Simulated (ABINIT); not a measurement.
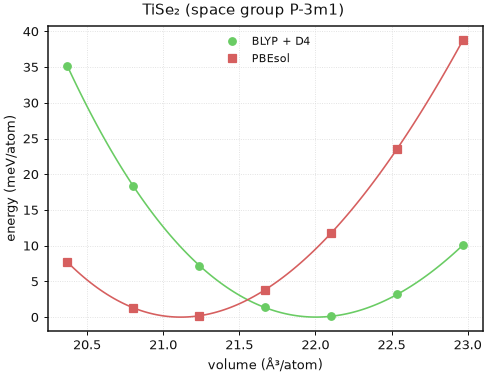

The picture above shows the energy against volume, with one curve for each functional, for TiSe₂ (space group P-3m1).

Calculation (ABINIT 10.8.3): plane-wave DFT, no spin polarisation; energies at scaled volumes of the given cell, shape and fractions fixed, counted from the fit's minimum, third-order Birch-Murnaghan fit. All runs: no spin polarisation.

```json
{"setting": "k mesh", "value": "9×9×5"}
{"setting": "occupations", "value": "Fermi–Dirac"}
{"setting": "smearing width", "value": "0.05 eV"}
{"setting": "potentials", "value": "JTH PAW PBE v2.0"}
{"setting": "wave cutoff", "value": "408.2 eV"}
```

Order the curves by fitted equilibrium volume, smallest first.

PBEsol 21.116, BLYP + D4 22.004 Å³/atom.

Order the curves by fitted bulk modulus, smallest first.

BLYP + D4 81.9, PBEsol 88.3 GPa.

Note: pressures at fixed basis lie under the slope of the energies; shape and atomic fractions are frozen while scaling, which makes layered, chain and framework solids too stiff.

Wall times with 3 atoms in the input: PBEsol equation of state, 3.6 min; BLYP+D4 equation of state, 4.2 min. They ran on one thread of Arm Neoverse V2. This isn't a like-for-like benchmark. The hosts were shared with other jobs.
